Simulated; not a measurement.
System: Ir, space group Fm-3m (No. 225).

Starting cell:
```xyz
1
Lattice="0.0000 1.9197 1.9197 1.9197 0.0000 1.9197 1.9197 1.9197 0.0000" Properties=species:S:1:pos:R:3 pbc="T T T"
Ir    0.0000    0.0000    0.0000
```

Computed with an electronic-structure code: homogeneous strain of a crystal along one Voigt pattern with engineering shear, fractional coordinates fixed, by plane-wave density functional theory with PAW datasets, free energies less that of the undisturbed cell; scalar-relativistic. Level: PBE, no spin polarisation.

wave cutoff 420 eV; k mesh 22×22×22; occupations Gaussian; smearing width 0.15 eV; k shift (0, 0, 0) (mesh steps); start as given; strain pattern (0, 0, 1, 0, 0, 0) (xx yy zz yz xz xy with engineering shear).

What does the calculation give for the energy change and tensile stress summed over the strain pattern against strain? The strain takes the values −0.1000, −0.0750, −0.0500, −0.0250, 0.0000, 0.0250, 0.0500, 0.0750, 0.0875, 0.1000.

The energy falls towards positive values, so the start isn't a stationary minimum along this path. The energy change is 431 meV/atom at strain −0.1000 and 148 meV/atom at 0.1000; the lowest computed point is at strain 0.0250 (−3 meV/atom), in a single well. The tensile stress summed over the strain pattern rises from −96 GPa at strain −0.1000 to 37 GPa at 0.1000, and changes sign near 0.015. The slope of stress against strain at the start, which at zero pressure is the clamped-ion constant C33, is 646 GPa.

```json
{"strain": "-0.1000", "energy change (meV/atom)": "431", "tensile stress summed over the strain pattern (GPa)": "-96"}
{"strain": "-0.0750", "energy change (meV/atom)": "248", "tensile stress summed over the strain pattern (GPa)": "-70"}
{"strain": "-0.0500", "energy change (meV/atom)": "119", "tensile stress summed over the strain pattern (GPa)": "-47"}
{"strain": "-0.0250", "energy change (meV/atom)": "39", "tensile stress summed over the strain pattern (GPa)": "-27"}
{"strain": "0.0000", "energy change (meV/atom)": "0", "tensile stress summed over the strain pattern (GPa)": "-9"}
{"strain": "0.0250", "energy change (meV/atom)": "-3", "tensile stress summed over the strain pattern (GPa)": "6"}
{"strain": "0.0500", "energy change (meV/atom)": "23", "tensile stress summed over the strain pattern (GPa)": "18"}
{"strain": "0.0750", "energy change (meV/atom)": "75", "tensile stress summed over the strain pattern (GPa)": "28"}
{"strain": "0.0875", "energy change (meV/atom)": "109", "tensile stress summed over the strain pattern (GPa)": "33"}
{"strain": "0.1000", "energy change (meV/atom)": "148", "tensile stress summed over the strain pattern (GPa)": "37"}
```

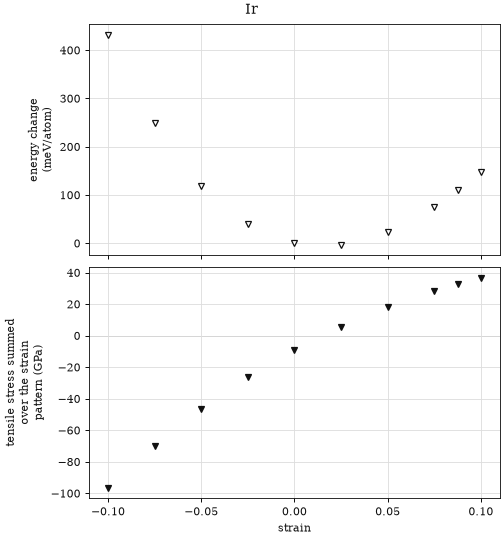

Limits of the calculation: reference crystal is not relaxed.

Run times: 10 of the runs behind this (PBE single point) took 5.1 to 16 s of wall time each (median 9.2 s), on one thread of Intel Xeon Platinum 8259CL (Skylake/Cascade Lake) or Intel Xeon at 2.7 GHz. Launch command: `dft run input.yaml --threads 1 --pin off --max-ram 2560MiB --backend cpu --events-out ev --progress --plain --runs-dir out`. The hosts were shared, and the program was a development build.
